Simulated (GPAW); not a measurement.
System: P₂Ru (space group Pnnm).

Method: PAW DFT in plane waves, on a grid or in atomic orbitals, no spin polarisation; energies at scaled volumes of the given cell, shape and fractions fixed, counted from the fit's minimum, third-order Birch-Murnaghan fit (GPAW 26.7.0). All runs: no spin polarisation.

k mesh 4×3×6; occupations Fermi–Dirac; smearing width 0.05 eV; potentials GPAW PAW data sets (gpaw data 1.2.1); wave cutoff 600 eV.

Describe the result: the energy against volume, with one curve for each functional. The cases: PBE; LDA.

The fitted equilibrium volumes, smallest first, are LDA 14.098, PBE 14.744 Å³/atom. The fitted bulk moduli, smallest first, are PBE 194.0, LDA 221.8 GPa.

PBE:
```csv
volume (Å³/atom),energy (meV/atom)
13.56,67.45
13.85,37.11
14.14,16.42
14.42,4.36
14.71,0.04
15.00,2.64
15.29,11.43
```

LDA:
```csv
volume (Å³/atom),energy (meV/atom)
13.56,15.36
13.85,3.19
14.14,0.07
14.42,5.00
14.71,17.13
15.00,35.65
15.29,59.88
```

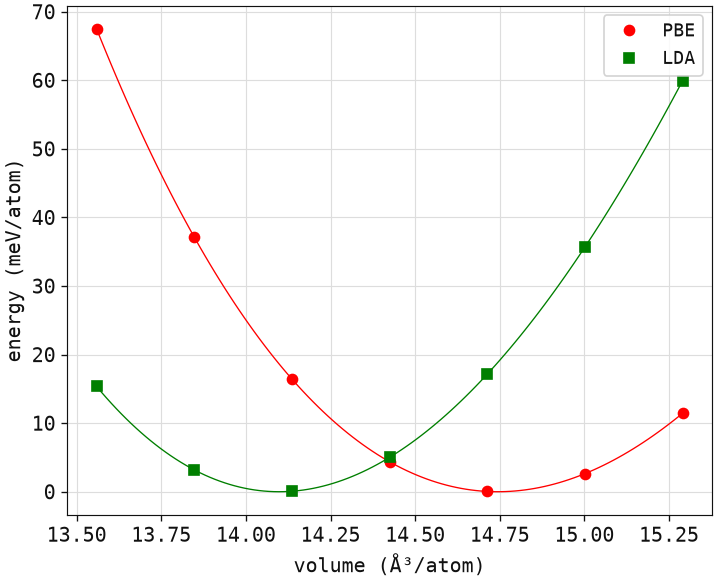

Note: the atomic fractions, and in a volume scan the shape, are frozen while scaling, which makes layered, chain and framework solids too stiff.

Wall time of the runs with 6 atoms in the input: PBE equation of state, 9.3 min on one thread of Intel Xeon Platinum 8259CL (Skylake/Cascade Lake); LDA equation of state, 18 min on one thread of Intel Xeon at 2.5 GHz (Skylake/Cascade Lake). This isn't a like-for-like benchmark. The hosts were shared with other jobs.
